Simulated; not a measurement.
# What a change does: geometry relaxation on PtTe2

System: PtTe2 (3 atoms in the cell).
Method of run 1: Kohn-Sham DFT of a periodic cell, PBEsol with D4, built-in PAW, no spin polarisation.

The structure derives from an entry of the Crystallography Open Database. Text and figures count atoms from 1; the logs count them from 0 in places.

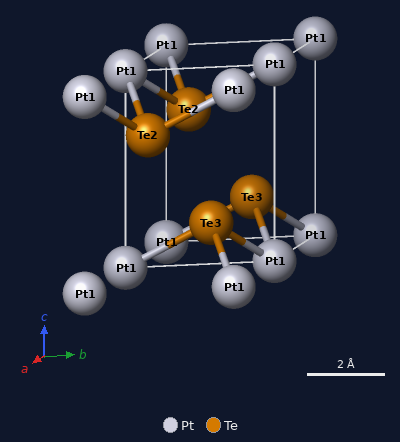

The input geometry (ball-and-stick view of the cell of the calculation, repeated 2 × 1 × 1, seen slightly off an axis; atoms are numbered from 1 in the order of the input). An atom can appear more than once, as a periodic image.

## The input, run 1
```yaml
crystal:
  lattice:
    - [4.01, 0.0, 0.0]
    - [-2.005, 3.4727618692, 0.0]
    - [0.0, 0.0, 5.201]
  atoms:
    - { symbol: Pt, position: [0.0, 0.0, 0.0] }
    - { symbol: Te, position: [0.6666666667, 0.3333333333, 0.75] }
    - { symbol: Te, position: [0.3333333333, 0.6666666667, 0.25] }
hamiltonian:
  xc: pbesol
  pseudopotentials: { kind: paw }
  dispersion: d4
kpoints:
  mp_grid: { grid: [8, 8, 5] }
scf:
  occupations: { method: fermi_dirac, width: 0.05 }
output:
  forces: true
  stress: true
relax:
  f_tol: 0.01
  max_steps: 40
  cell: { stress_tol: 0.05 }
```

Command:
```bash
dft run input.yaml --threads 2 --pin off --max-ram 5632MiB --backend cpu --events-out ev --progress --plain --runs-dir out
```

Hardware: 2 threads of Intel Xeon @ 2.50GHz (Skylake/Cascade Lake), 16 GiB of memory available, shared host.

## Output, shortened to warnings, some set-up lines, iterations and results (run 1)
```
Basis set: ecut = 420 eV, 1409 PW (Γ), exchange–correlation on 54×54×72 points (8 copies of the dense FFT grid, shifted against one another)
Symmetry: 12 space group operations
k-points: 40 of 320
Initial density: superposition of atomic densities (neutral atoms: chi_scale 0, normalization atom), corrected by the library's trained network
[...]
SCF iter   1: F=—  HF=-26189.062570 eV  |F-HF|=—  |Δ(HF+E_count)|=         —  Δρ=4.22e-3  dr2=1.34e-2  ethr=1.77e-3  ⟨swp⟩=6.5  Hψ=5255  notcnv=0
SCF iter   2: F=—  HF=-26189.062354 eV  |F-HF|=—  |Δ(HF+E_count)|=   2.16e-4  Δρ=2.91e-3  dr2=9.40e-3  ethr=2.68e-5  ⟨swp⟩=2.2  Hψ=2684  notcnv=0  defer=5
SCF iter   3: F=—  HF=-26189.058953 eV  |F-HF|=—  |Δ(HF+E_count)|=   3.40e-3  Δρ=5.29e-4  dr2=2.15e-4  ethr=1.88e-5  ⟨swp⟩=2.0  Hψ=2222  notcnv=0  defer=5
SCF iter   4: F=—  HF=-26189.058910 eV  |F-HF|=—  |Δ(HF+E_count)|=   4.28e-5  Δρ=1.12e-4  dr2=1.00e-5  ethr=4.30e-7  ⟨swp⟩=2.0  Hψ=2034  notcnv=0  defer=5
SCF iter   5: F=—  HF=-26189.058904 eV  |F-HF|=—  |Δ(HF+E_count)|=   6.07e-6  Δρ=2.68e-5  dr2=6.35e-7  ethr=2.00e-8  ⟨swp⟩=2.6  Hψ=1975  notcnv=0  defer=5
[... 43 lines ...]
SCF iter   5: F=—  HF=-26189.123179 eV  |F-HF|=—  |Δ(HF+E_count)|=  5.46e-11  Δρ=4.79e-7  dr2=3.86e-10  ethr=2.07e-12  ⟨swp⟩=2.5  Hψ=1815  notcnv=0
SCF iter   6: F=—  HF=-26189.123179 eV  |F-HF|=—  |Δ(HF+E_count)|=  1.82e-11  Δρ=1.59e-7  dr2=4.45e-11  ethr=1.00e-12  ⟨swp⟩=1.7  Hψ=1284  notcnv=0
SCF iter   7: F=-26189.123179 eV  HF=-26189.123179 eV  |F-HF|=3.64e-12  |Δ(HF+E_count)|=  3.64e-12  Δρ=3.69e-8  dr2=1.39e-12  ethr=1.00e-12  ⟨swp⟩=6.0  Hψ=5165  notcnv=0
SCF 6 converged in 7 iterations: F = -26189.123179 eV  dr2 = 1.39e-12
relax step   6: F+E_penalty+E_count = -26189.12317874 eV  Δ(F+E_penalty+E_count) = +5.340e-4 eV  max|allowed force component| = 3.392e-3 eV/Å  Δτ_max = 0.0000 Å  P = +0.023 …
basis re-selected at this cell: Δ(F+E_penalty+E_count) = +5.340e-4 eV, ΔP = +0.001 GPa vs the last step (what re-selecting the basis moved, of the pressure what is left beyond the Pulay correction that the steps carried, after the strain that the cell walked since its last selection, with what the …
SCF converged after 7 iterations
Free energy (F): -26189.123179 eV
Harris-Foulkes:  -26189.123179 eV  (|F-HF|=3.64e-12)
Internal energy: -26189.107446 eV  (E = F + TS)
E sigma→0 (E₀):  -26189.115312 eV
Entropy (-TS):   -0.015733 eV (-5.244 meV/atom)
Fermi energy:    14.477018 eV
--- Per-component energies (eV) ---
  E_band       = -668.545390
  E_kinetic    = 1003.932362
  E_local      = -4260.520807  (includes V_loc(G=0)·N_el)
  E_nonlocal   = -413.173034
  E_hartree    = 2284.092283
  E_xc         = -509.499749
  E_vxc        = -513.994491  (∫ρ·V_xc dr)
  E_paw        = -18486.618002  (= ΣΔE_a)
  E_vpaw       = -1052.973781  (= ΣTr[D̂ρ^β])
  E_aug_tail   = -0.000182  (compensation charges beyond the density's cutoff)
  E_ewald      = -5807.293573
  E_disp       = -1.063356  (pairwise vdW)
  E_core_change = 1.036612  (= ΣΔE_core)
  E_smearing   = -0.015733  (= −TS)
  E_closure    = 0.000000  (closes the sum)
  Σ components = -26189.123179   (vs F -26189.123179, Δ=0.00e0)
--- Forces (eV/Å), atoms counted from 1 ---
  atom   1  Pt     0.00000000    -0.00000000     0.00000000
  atom   2  Te     0.00000000    -0.00000000     0.00339194
  atom   3  Te    -0.00000000     0.00000000    -0.00339194
  max |Σ_I F_I| component: 5.78e-19 eV/Å
--- Stress (GPa, compression-positive) ---
        0.036703      -0.000000      -0.000000
       -0.000000       0.036703       0.000000
        0.000000       0.000000      -0.003760
  P = ⅓ Tr σ = 0.0232 GPa (0.232 kbar)
--- Relaxed structure (5 steps of the walk, 4 accepted, 1 SCFs on fresh bases) ---
  F+E_penalty+E_count = -26189.12317874 eV   max|allowed force component| = 3.392e-3 eV/Å   (the final SCF, on the basis selected at the relaxed cell)
  cell:  # Å, volume = 70.4445 Å³
    - [4.020083500213263, 2.933516056059421e-33, 1.929944773723303e-33]
    - [-2.0100417501066317, 3.4814944365193505, -3.82262077288514e-18]
    - [3.3241869316798794e-33, -5.724968019308916e-18, 5.033223841773253]
  atoms:
[...]
```

Run 2 used a changed input.

## The two runs side by side

```tsv
quantity	run 1	run 2
outcome	converged	converged
free energy per atom (eV)	−8729.7077	−8729.9058
energy per atom, smearing taken to zero (eV)	−8729.7051	−8729.9032
pressure (GPa)	0.02	−0.01
volume per atom (Å³)	23.48	23.03
largest force (eV/Å)	0.003	0.002
SCF iterations	41	45
irreducible k-points	40	40
wall time (shared host)	14 s	16 s
```

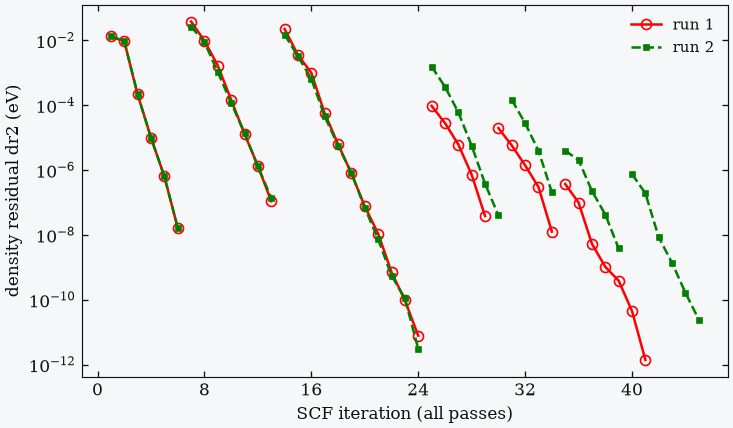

Convergence of the two runs: density residual dr2 against the SCF iteration. A break in a curve parts two SCF passes. Run 1 takes 41 iterations in all, and run 2 takes 45.

What was changed in the input?

The change (lines with − go, lines with + come):
```diff
-  dispersion: d4
+  dispersion: d3bj
```

The total energies belong to different models, so their difference says nothing on which is more stable or more accurate. The volume per atom goes from 23.48 to 23.03 Å³. The SCF takes 45 iterations over all geometry steps against 41.

## Output, shortened to warnings, some set-up lines, iterations and results (run 2)
```
Basis set: ecut = 420 eV, 1409 PW (Γ), exchange–correlation on 54×54×72 points (8 copies of the dense FFT grid, shifted against one another)
Symmetry: 12 space group operations
k-points: 40 of 320
Initial density: superposition of atomic densities (neutral atoms: chi_scale 0, normalization atom), corrected by the library's trained network
[...]
SCF iter   1: F=—  HF=-26189.631250 eV  |F-HF|=—  |Δ(HF+E_count)|=         —  Δρ=4.22e-3  dr2=1.34e-2  ethr=1.77e-3  ⟨swp⟩=6.5  Hψ=5255  notcnv=0
SCF iter   2: F=—  HF=-26189.631034 eV  |F-HF|=—  |Δ(HF+E_count)|=   2.16e-4  Δρ=2.91e-3  dr2=9.40e-3  ethr=2.68e-5  ⟨swp⟩=2.2  Hψ=2684  notcnv=0  defer=5
SCF iter   3: F=—  HF=-26189.627633 eV  |F-HF|=—  |Δ(HF+E_count)|=   3.40e-3  Δρ=5.29e-4  dr2=2.15e-4  ethr=1.88e-5  ⟨swp⟩=2.0  Hψ=2222  notcnv=0  defer=5
SCF iter   4: F=—  HF=-26189.627590 eV  |F-HF|=—  |Δ(HF+E_count)|=   4.28e-5  Δρ=1.12e-4  dr2=1.00e-5  ethr=4.30e-7  ⟨swp⟩=2.0  Hψ=2034  notcnv=0  defer=5
SCF iter   5: F=—  HF=-26189.627584 eV  |F-HF|=—  |Δ(HF+E_count)|=   6.07e-6  Δρ=2.68e-5  dr2=6.35e-7  ethr=2.00e-8  ⟨swp⟩=2.6  Hψ=1975  notcnv=0  defer=5
[... 49 lines ...]
SCF iter   4: F=—  HF=-26189.717387 eV  |F-HF|=—  |Δ(HF+E_count)|=   3.52e-9  Δρ=1.22e-6  dr2=1.36e-9  ethr=1.68e-11  ⟨swp⟩=2.0  Hψ=1607  notcnv=0
SCF iter   5: F=—  HF=-26189.717387 eV  |F-HF|=—  |Δ(HF+E_count)|=  2.55e-10  Δρ=4.24e-7  dr2=1.62e-10  ethr=2.73e-12  ⟨swp⟩=2.1  Hψ=1507  notcnv=0
SCF iter   6: F=-26189.717387 eV  HF=-26189.717387 eV  |F-HF|=3.64e-12  |Δ(HF+E_count)|=  2.55e-11  Δρ=1.20e-7  dr2=2.42e-11  ethr=1.00e-12  ⟨swp⟩=6.2  Hψ=5475  notcnv=0
SCF 7 converged in 6 iterations: F = -26189.717387 eV  dr2 = 2.42e-11
relax step   7: F+E_penalty+E_count = -26189.71738735 eV  Δ(F+E_penalty+E_count) = +8.936e-4 eV  max|allowed force component| = 2.080e-3 eV/Å  Δτ_max = 0.0000 Å  P = -0.008 …
basis re-selected at this cell: Δ(F+E_penalty+E_count) = +8.936e-4 eV, ΔP = +0.001 GPa vs the last step (what re-selecting the basis moved, of the pressure what is left beyond the Pulay correction that the steps carried, after the strain that the cell walked since its last selection, with what the …
SCF converged after 6 iterations
Free energy (F): -26189.717387 eV
Harris-Foulkes:  -26189.717387 eV  (|F-HF|=3.64e-12)
Internal energy: -26189.701606 eV  (E = F + TS)
E sigma→0 (E₀):  -26189.709497 eV
Entropy (-TS):   -0.015781 eV (-5.260 meV/atom)
Fermi energy:    14.875604 eV
--- Per-component energies (eV) ---
  E_band       = -651.001264
  E_kinetic    = 1004.990962
  E_local      = -4172.389072  (includes V_loc(G=0)·N_el)
  E_nonlocal   = -413.104353
  E_hartree    = 2248.630205
  E_xc         = -509.998880
  E_vxc        = -514.657110  (∫ρ·V_xc dr)
  E_paw        = -18486.717073  (= ΣΔE_a)
  E_vpaw       = -1053.102148  (= ΣTr[D̂ρ^β])
  E_aug_tail   = -0.000137  (compensation charges beyond the density's cutoff)
  E_ewald      = -5860.465259
  E_disp       = -1.684610  (pairwise vdW)
  E_core_change = 1.036612  (= ΣΔE_core)
  E_smearing   = -0.015781  (= −TS)
  E_closure    = 0.000000  (closes the sum)
  Σ components = -26189.717387   (vs F -26189.717387, Δ=0.00e0)
--- Forces (eV/Å), atoms counted from 1 ---
  atom   1  Pt     0.00000000     0.00000000     0.00000000
  atom   2  Te     0.00000000    -0.00000000     0.00207983
  atom   3  Te     0.00000000     0.00000000    -0.00207983
  max |Σ_I F_I| component: 4.34e-19 eV/Å
--- Stress (GPa, compression-positive) ---
        0.006606      -0.000000      -0.000000
       -0.000000       0.006606       0.000000
       -0.000000       0.000000      -0.036972
  P = ⅓ Tr σ = -0.0079 GPa (-0.079 kbar)
--- Relaxed structure (6 steps of the walk, 5 accepted, 1 SCFs on fresh bases) ---
  F+E_penalty+E_count = -26189.71738735 eV   max|allowed force component| = 2.080e-3 eV/Å   (the final SCF, on the basis selected at the relaxed cell)
  cell:  # Å, volume = 69.0783 Å³
    - [4.005112181347238, 8.769669051798691e-33, 8.229284515156166e-33]
    - [-2.002556090673619, 3.4685288940532155, -5.80095783776859e-18]
    - [9.331753675679661e-33, -8.687834884944382e-18, 4.972580357675152]
  atoms:
[...]
```

For both runs: Spin–orbit coupling is left out, which matters for Pt.
